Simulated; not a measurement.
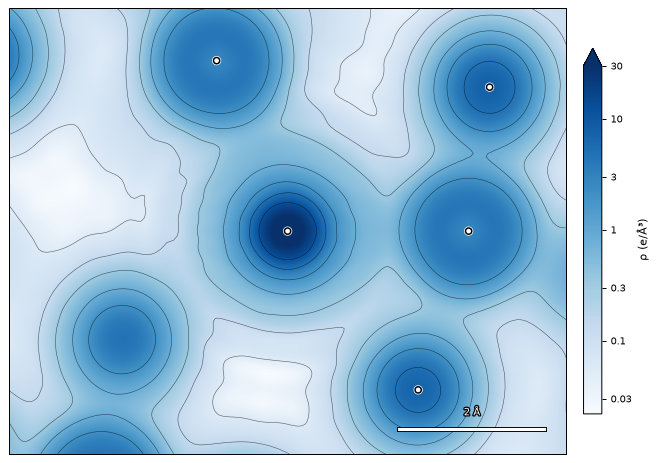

A point defect in ZrO2, in a 48-site supercell (relaxed): valence pseudo-density, on a plane through the defect site (centre) and two of its neighbours; periodic copies of the defect may show near the edges. Circles mark nuclei.

Host space group P4_2/mnm; k mesh 2×2×1, Gaussian smearing of 0.05 eV; spin-polarised. The host cell comes from a database of computed structures, not from a measurement. Periodic copies of the defect are only 7.6 Å apart, so its states may overlap. The defect started at one place with small seeded moments; other sites and spin states weren't tried.

Method: DFT PBE, scalar-relativistic, plane waves, PAW.

Which defect is it: Se on an oxygen site, a zirconium vacancy or an oxygen vacancy?

Answer. Se on an oxygen site: the site holds an atom whose density differs from that of its host twins. Counted by group, the number of valence electrons is unchanged (the map also holds the semicore shells that the PAW files keep).

Timing: 3 timed runs behind this (inputs of 48 atoms) took 12 s to 9.7 min of wall time each, on 4 threads of Arm Neoverse N1. Launch command: `dft run input.yaml --threads 4 --pin off --max-ram 10240MiB --backend cpu --events-out ev --progress --plain --runs-dir out`. The machines were shared, and the program was a development build.
